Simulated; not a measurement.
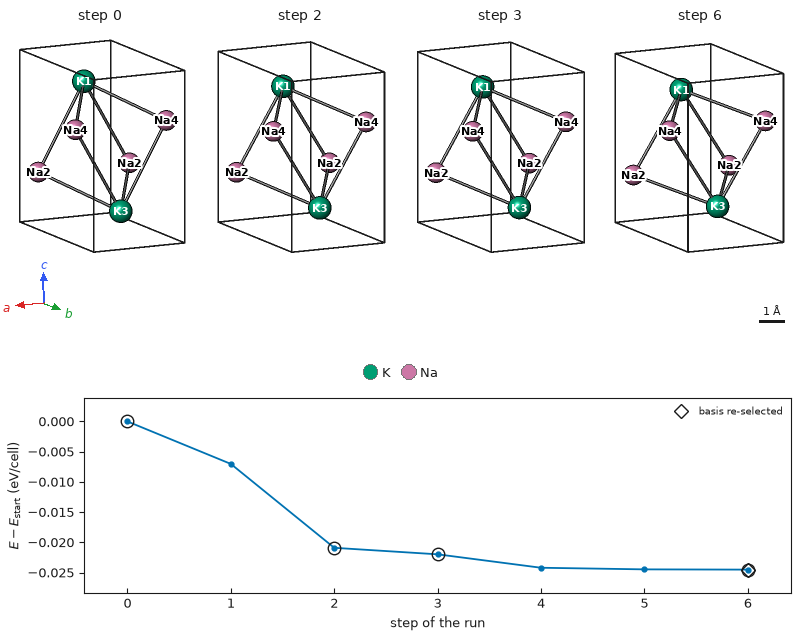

Frames of a relaxation of a crystal of KNa (set up in Pmma), marked on the history of the run. A ball-and-stick model of the cell of the calculation, seen from a free direction.

Case: 2 of 4 K sites taken by Na, cell and atoms relaxed.

These are results of an electronic-structure code, DFT PBEsol, scalar-relativistic, plane waves, PAW, not measurements.

Input
```yaml
crystal:
  lattice:
    - [2.093989589, 3.6268963587, 0.0]
    - [0.0, 0.0, 6.8237994528]
    - [6.281968767, -3.6268963587, 0.0]
  atoms:
    - { symbol: K, position: [0.5, 0.25, 0.8333333333] }
    - { symbol: Na, position: [1.0, 0.25, 0.3333333333] }
    - { symbol: K, position: [0.5, 0.75, 0.1666666667] }
    - { symbol: Na, position: [1.0, 0.75, 0.6666666667] }
basis:
  ecutwfc: 420
kpoints:
  mp_grid: { grid: [10, 6, 6] }
hamiltonian:
  xc: pbesol
scf:
  occupations: { method: gaussian, width: 0.1 }
output:
  forces: true
  stress: true
  eigenvalues: true
relax:
  adjacent_minimum: "off"
  f_tol: 0.015
  max_steps: 60
  cell: { stress_tol: 0.15 }
```

Launched with:
```bash
dft run input.yaml --threads 1 --pin off --max-ram 2560MiB --backend cpu --events-out ev --progress --plain --runs-dir out
```

**What happens along the run?**

The largest moves relative to the cell, 0.22 Å, are those of K1 and K3. K1 goes along −c. By element the largest moves are K 0.22 Å, Na 0.06 Å. The volume changes by +1.3 %, with a 4.188 → 4.402 Å (+5.1 %), b 6.824 → 6.711 Å (−1.6 %), c 7.254 → 7.108 Å (−2.0 %). Near-neighbour distances that change, for instance: K1–K1 4.188 → 4.402 Å, K1–K3 4.182 → 4.379 Å, K1–Na2 4.188 → 4.044 Å, K1–Na2 (another image) 4.188 → 4.318 Å. The space group stays Pmma (No. 51). Over 5 accepted moves (6 points after the start) the energy falls by 24.5 meV per cell of the calculation. Largest force component: 0.093 eV/Å at the start, 0.0027 eV/Å at the end. Pressure: 0.06 GPa at the start and −0.01 GPa at the end. The SCF was repeated once at an unchanged geometry on a basis and grid sized afresh for the cell, which shifted the energy by less than 0.05 meV per cell of the calculation at most. Energy changes below include the shifts from bases selected anew. From step 0 to 2: K atoms move most (0.15 Å), volume +0.6 %, energy −20.9 meV per cell of the calculation. From step 2 to 3: K atoms move most (0.02 Å), volume +0.2 %, energy −1.1 meV per cell of the calculation. From step 3 to 6: Na atoms move most (0.07 Å), volume +0.5 %, energy −2.5 meV per cell of the calculation.

Cost: the PBEsol cell relaxation behind this (4 atoms in its input) took 2.8 min of wall time on one thread of Arm Neoverse V1, with a peak memory of 0.64 GiB. The host was shared, and the program was a development build.
